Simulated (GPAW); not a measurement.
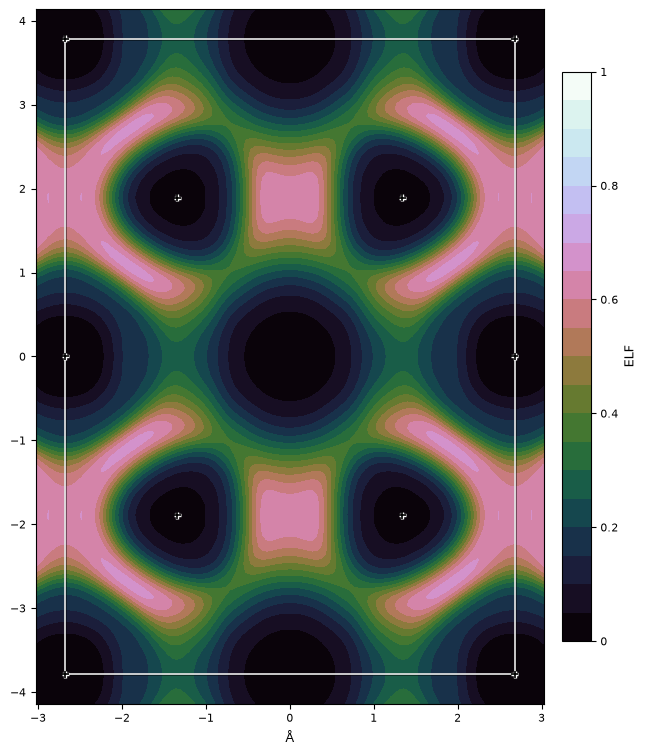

The electron localisation function on a plane through atoms (crosses mark nuclei in the plane).

Computed with Kohn-Sham DFT of a periodic cell, PBEsol, PAW data sets made by gpaw-setup for the functional (GPAW 26.7.0).

Candidates:
A. TiP, a = 3.51 Å, b = 3.51 Å, c = 11.75 Å, α = 90.00°, β = 90.00°, γ = 120.00°. Space group P6₃/mmc; not relaxed (largest force 1.4 eV/Å); computed pressure about −5 GPa in this cell.
B. Ti₂CN, a = 3.03 Å, b = 3.03 Å, c = 14.87 Å, α = 90.00°, β = 90.00°, γ = 120.00°. Space group R-3m; a cell that goes back to a database of computed crystals (as listed there, or changed since), not necessarily the ambient phase; computed pressure about −6 GPa in this cell.
C. CoSi₂, a = 5.36 Å, b = 5.36 Å, c = 5.36 Å, α = 90.00°, β = 90.00°, γ = 90.00°. Space group Fm-3m; computed pressure about −5 GPa in this cell; spin-polarised.

Question: Which system is this?

Answer: Candidate C: CoSi₂ on the (101) plane of the conventional cell, which holds Co and Si. Co–Si (2.32 Å): the ELF peaks at about 0.65 between the atoms.

Timing: 3 timed runs behind this (inputs of 3 to 8 atoms) took 15 s to 6.3 min of wall time each, on one thread of Arm Neoverse V1 or Arm Neoverse V2. The hosts were shared with other jobs.
